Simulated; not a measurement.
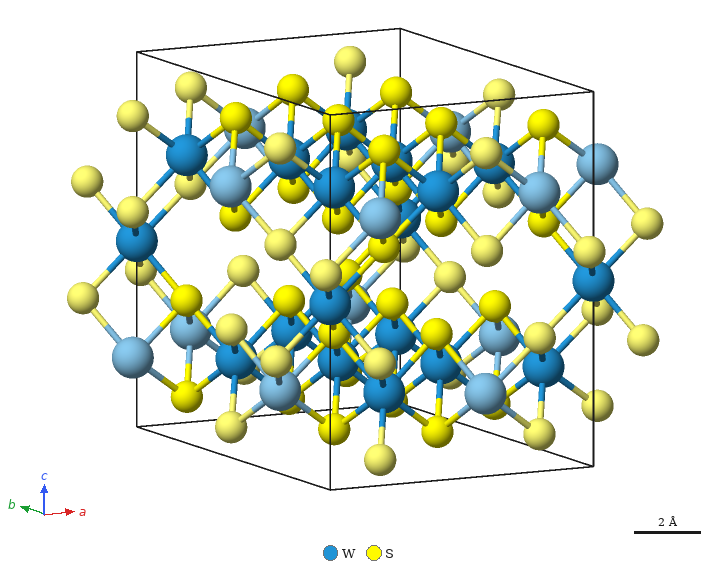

The crystal in a ball-and-stick representation, seen from a general direction. The simulation cell is outlined; an atom on or near a face, edge or corner is repeated at each equivalent position. Every bond is drawn to its end, so some atoms lie outside the box, in fainter colours.

Notes on the structure:

The structure is one of W15S28. Within 0.01 Å the space group is P-3 (No. 147), primitive hexagonal. The cell comprises 1 formula unit: 15 W, 28 S. The W atoms are each bonded to six S at about 2.4 Å. Some metal-metal contacts may not be counted. The contacts within bonding distance build W15S28 layers parallel to (001).

Starting structure: a structure listed in the Materials Project, repeated into a supercell with a point defect put in. The atoms were relaxed in a fixed cell with DFT PBE+D3(BJ), scalar-relativistic, plane waves, PAW.

Cost: a run of the PBE+D3(BJ) relaxation behind this (43 atoms in its input) took 11 min of wall time on 4 threads of Arm Neoverse N1, with a peak memory of 3.6 GiB. The host was shared, and the program was a development build.
